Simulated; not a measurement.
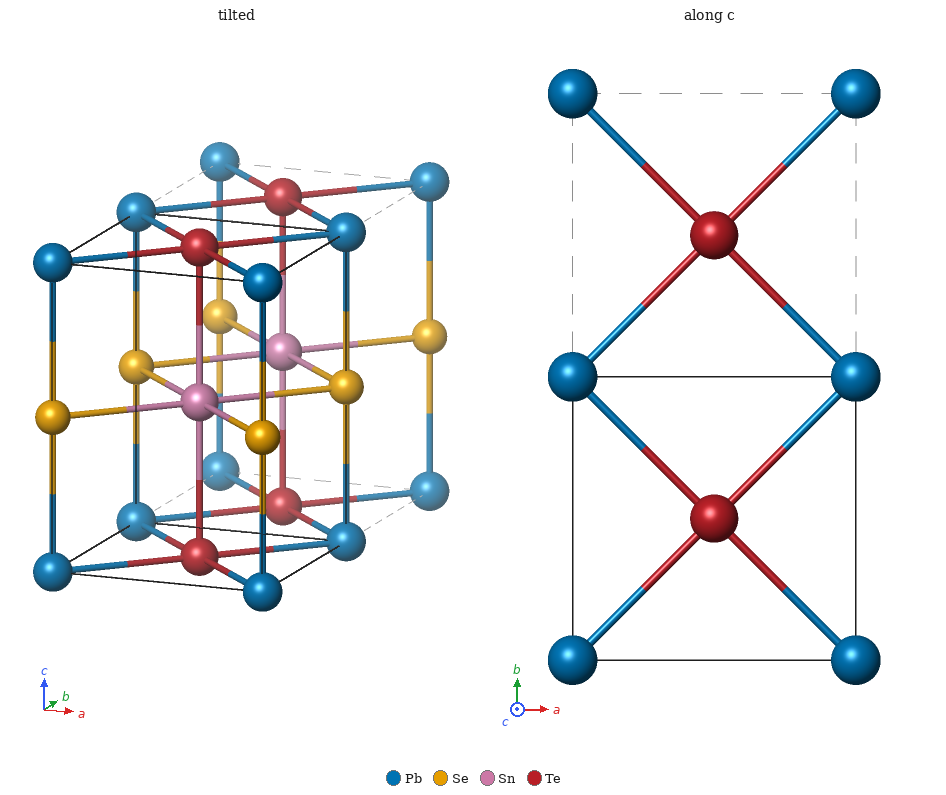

Structure drawing (ball-and-stick), viewed slightly off an axis and along the c axis. The drawing covers 1×2×1 cells, and the solid lines enclose one conventional unit cell. Cell: a = 4.490 Å, b = 4.490 Å, c = 6.335 Å, α = 90.00°, β = 90.00°, γ = 90.00°.

Notes on the structure:

- Formula: SnTePbSe.
- The structure has P4/mmm (No. 123) symmetry and a primitive tetragonal lattice.
- Content of the cell: 1 Sn, 1 Te, 1 Pb, 1 Se (Z = 1).
- Each Pb atom is coordinated by four Te and two Se in an octahedral arrangement (about 3.2 Å to Te, 3.2 Å to Se). About every Se there are four Sn and two Pb in an octahedral arrangement (about 3.2 Å to Sn, 3.2 Å to Pb). The Sn atoms are each bonded to four Se and two Te in an octahedral arrangement (about 3.2 Å to Se, 3.2 Å to Te). Each Te has four Pb and two Sn in an octahedral arrangement (about 3.2 Å to Pb, 3.2 Å to Sn).
- The bonds build a three-dimensional framework.

The structure was taken from a structure listed in the Materials Project. Earlier steps of the study may have refined or changed the cell and positions. The program was used for an electronic-structure calculation on it.

Run time: the PBEsol single point with spin-orbit coupling behind this (4 atoms in its input) took 61 s on 8 threads of Arm Neoverse V2, with a peak memory of 2.1 GiB. The command was `dft run input.yaml --threads 8 --pin off --max-ram 15360MiB --backend cpu --events-out ev --progress --plain --runs-dir out`. The host was shared with other jobs. The program was a development build.
